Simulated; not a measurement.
# Calculations on VFe

**1. Relaxation**

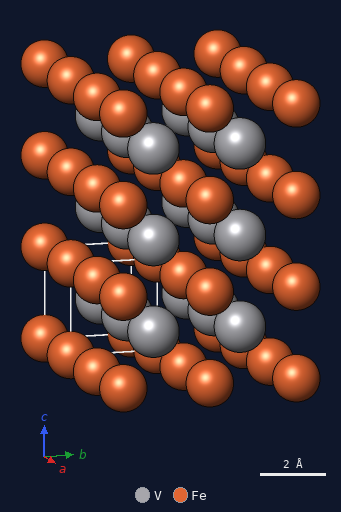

This is the input geometry for a relaxation of a crystal of VFe (set up in P4/mmm). A spheres-only model of the cell of the calculation, repeated 3 × 2 × 3 with one cell outlined, seen slightly off an axis.

Case: biaxial strain in the a-b plane of -2.0 %; c and atoms relaxed.

Computed with DFT PBEsol, scalar-relativistic, plane waves, PAW.

The input:
```yaml
crystal:
  lattice:
    - [2.782106758, 0.0, 0.0]
    - [0.0, 2.782106758, 0.0]
    - [0.0, 0.0, 2.8729510603]
  atoms:
    - { symbol: V, position: [0.5, 0.5, 0.5] }
    - { symbol: Fe, position: [0.0, 0.0, 0.0], spin: 1.03 }
basis:
  ecutwfc: 420
kpoints:
  mp_grid: { grid: [14, 14, 14] }
hamiltonian:
  xc: pbesol
scf:
  occupations: { method: gaussian, width: 0.1 }
output:
  forces: true
  stress: true
  eigenvalues: true
  populations: true
magnetization:
  spin_polarized: true
relax:
  adjacent_minimum: "off"
  f_tol: 0.008
  max_steps: 40
  cell: { stress_tol: 0.015, fix: [a, b, gamma] }
```

Command:
```bash
dft run input.yaml --threads 1 --pin off --max-ram 1331MiB --backend cpu --events-out ev --progress --plain --runs-dir out
```

### What does the optimiser find from here?

Over 4 accepted moves (6 points after the start) the energy falls by 3.2 meV per atom. All forces vanish by symmetry, so only the cell relaxes. The pressure goes from 7.09 to 2.55 GPa. The SCF was repeated twice at an unchanged geometry on a basis and grid sized afresh for the cell, which shifted the energy by 0.1 meV per atom at most. No atom moves by more than 0.005 Å relative to the cell. Cell: a = b unchanged at 2.782 Å, c 2.873 → 2.922 Å (+1.7 %). Volume +1.7 %. Near-neighbour distances that change, for instance: Fe2–Fe2 2.873 → 2.922 Å, V1–V1 2.873 → 2.922 Å, V1–Fe2 2.436 → 2.451 Å. The space group stays P4/mmm (No. 123). The run took about 4 core-minutes on a shared host.

After the run, drawn alike:

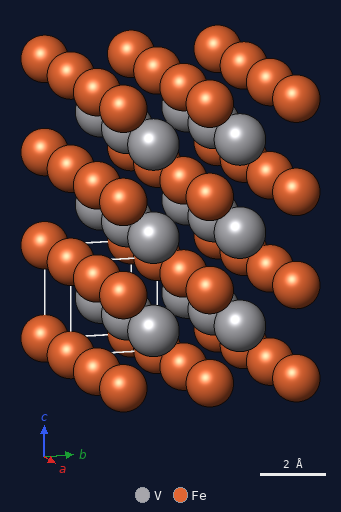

**2. Relaxation**

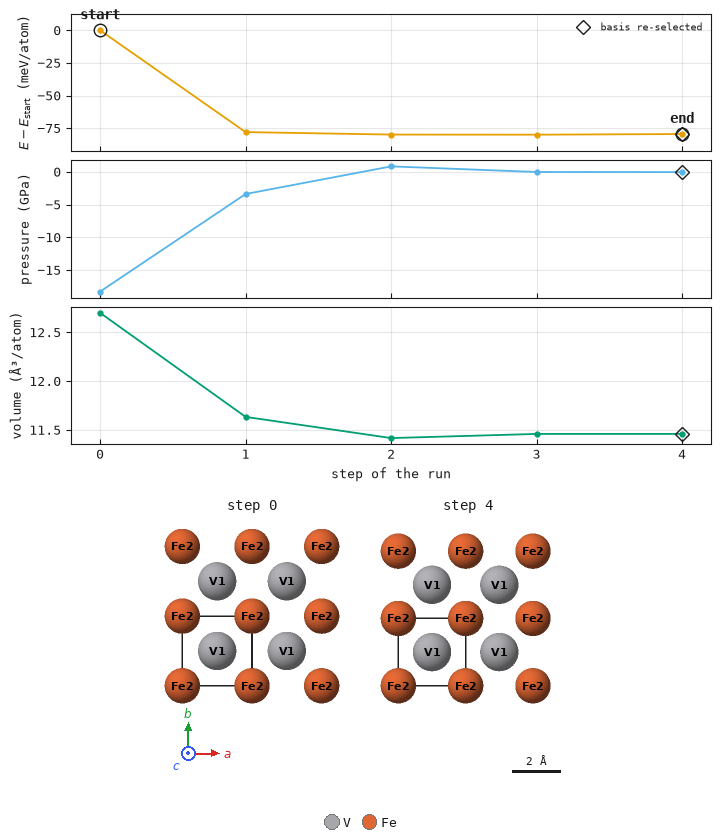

First and last geometry of a relaxation of solid VFe (set up in Pm-3m) (coarse preliminary run), with the history of the run. The picture is a spheres-only view of the cell of the calculation, repeated 2 × 2 × 1 with one cell outlined, seen along the c axis.

Level of theory: DFT PBEsol, scalar-relativistic, plane waves, PAW.

Input
```yaml
crystal:
  lattice:
    - [2.93950639, 0.0, 0.0]
    - [0.0, 2.93950639, 0.0]
    - [0.0, 0.0, 2.93950639]
  atoms:
    - { symbol: V, position: [0.5, 0.5, 0.5], spin: -0.52 }
    - { symbol: Fe, position: [0.0, 0.0, 0.0], spin: 1.57 }
basis:
  ecutwfc: 420
kpoints:
  mp_grid: { grid: [6, 6, 6] }
hamiltonian:
  xc: pbesol
scf:
  occupations: { method: gaussian, width: 0.1 }
output:
  forces: true
  stress: true
  eigenvalues: true
  populations: true
magnetization:
  spin_polarized: true
relax:
  adjacent_minimum: "off"
  f_tol: 0.05
  max_steps: 80
  cell: { stress_tol: 0.5 }
```

Command:
```bash
dft run input.yaml --threads 1 --pin off --max-ram 1331MiB --backend cpu --events-out ev --progress --plain --runs-dir out
```

Question: Did the run converge, and what did it change?

Answer: It converged. The atoms keep their places relative to the cell (all moves are under 0.005 Å). The drawn cell changes as follows: a = b = c 2.940 → 2.841 Å (−3.4 %); the volume changes by −9.8 %. Some distances before and after: V1–V1 2.940 → 2.841 Å, V1–Fe2 2.546 → 2.460 Å. The energy falls by 79.4 meV per atom in 3 accepted moves (4 points after the start). All forces vanish by symmetry, so only the cell relaxes. Pressure: −18.28 GPa at the start and −0.03 GPa at the end. The SCF was repeated once at an unchanged geometry on a basis and grid sized afresh for the cell, which shifted the energy by 0.5 meV per atom at most.

| step | E − E(0), meV/atom | pressure, GPa | volume, Å³/atom | note |
| --- | --- | --- | --- | --- |
| 0 | 0.00 | -18.28 | 12.700 |  |
| 1 | -77.95 | -3.38 | 11.634 |  |
| 2 | -79.84 | 0.84 | 11.417 |  |
| 3 | -79.92 | -0.02 | 11.460 |  |
| 4 | -79.42 | -0.03 | 11.460 | same geometry, new basis |

**3. A change**

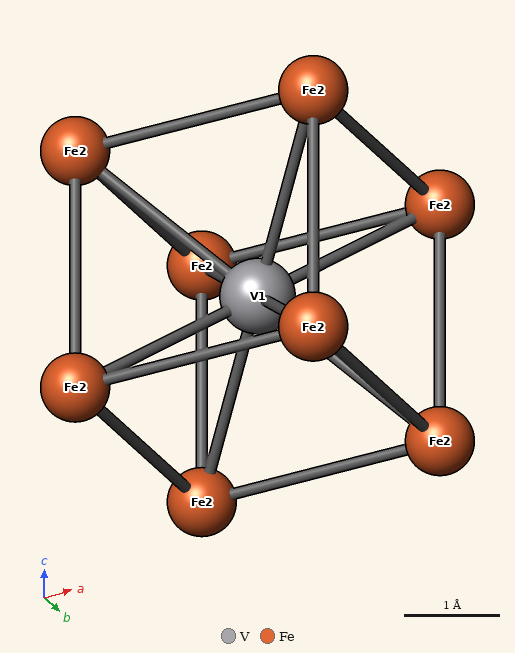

This is a crystal of VFe (set up in Pm-3m). Style: ball-and-stick. Shown: the cell of the calculation, from a free direction.

Computed with DFT PBEsol, scalar-relativistic, plane waves, PAW. (plane-wave cutoff 420 eV; k-point mesh 14 × 14 × 14; occupations gaussian; smearing width 0.1 eV; collinear spin)

The variant: Biaxial strain in the a–b plane, −4.0 %, is applied. The c axis and the atoms are relaxed.

Predict the response.

The energy rises by 20.0 meV per atom. Pressure: 0.0 GPa before, 3.7 GPa after. The principal stresses (compression positive) are 0.0 GPa along c and 5.5 GPa across it. The absolute magnetisation per cell goes from 1.12 to 0.63 μB (net moment 0.77 and 0.56 μB). The volume changes by −2.0 %, with a = b 2.839 → 2.725 Å (−4.0 %), c 2.839 → 3.019 Å (+6.4 %). The atoms keep their places relative to the cell (all moves are under 0.005 Å). Some distances before and after: V–V 2.839 → 2.725 to 3.019 Å, Fe–Fe 2.839 → 2.725 to 3.019 Å, Fe–V 2.459 → 2.448 Å. The space group (tolerance 0.01 Å) goes from Pm-3m (No. 221) to P4/mmm (No. 123).

Drawn alike, the variant:

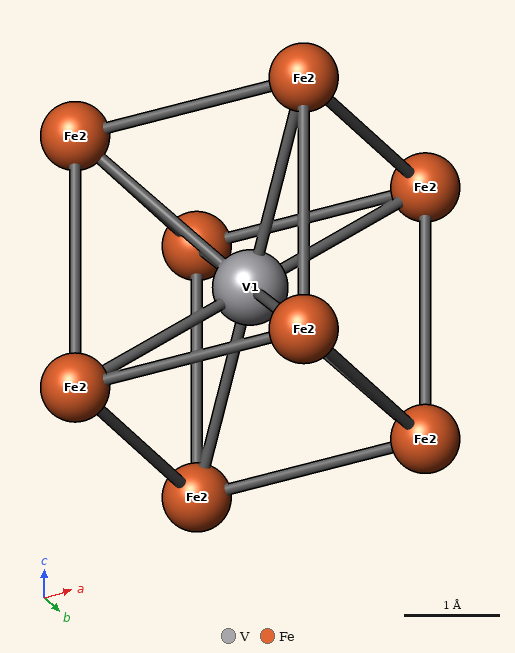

**4. Series**

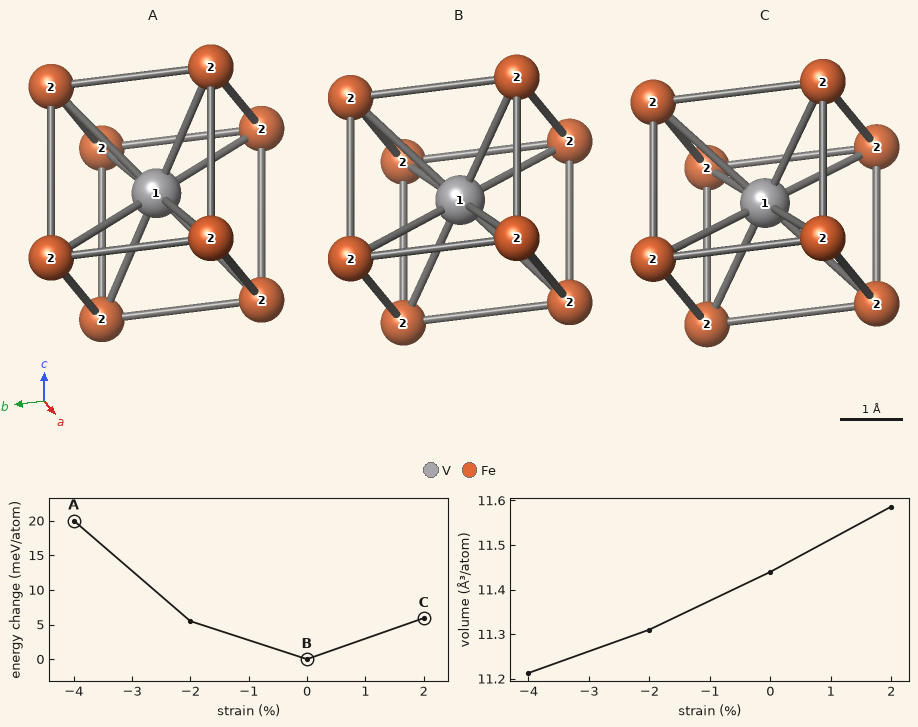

Members of a series of calculations on a crystal of VFe (set up in Pm-3m), marked on the first curve. A ball-and-stick model of the cell of the calculation, seen from a free direction.

These are results of DFT PBEsol, scalar-relativistic, plane waves, PAW, not measurements. Set-up: plane-wave cutoff 420 eV; k-point mesh 14 × 14 × 14; occupations gaussian; smearing width 0.1 eV; collinear spin.

**Which kind of strain is it, and how does the structure respond?**

Biaxial strain in the a–b plane, c and atoms relaxed. A (strain −4.0 %): energy change 20.0 meV/atom, volume 11.21 Å³ per atom. B (strain 0.0 %): energy change 0.0 meV/atom, volume 11.44 Å³ per atom. C (strain 2.0 %): energy change 5.9 meV/atom, volume 11.59 Å³ per atom. The rest compares A with C. The volume changes by +3.3 %, with a = b 2.725 → 2.896 Å (+6.2 %), c 3.019 → 2.764 Å (−8.5 %). Some distances before and after: V–V 3.019 → 2.764 Å, Fe–Fe 3.019 → 2.764 Å, V–V 2.725 → 2.896 Å.
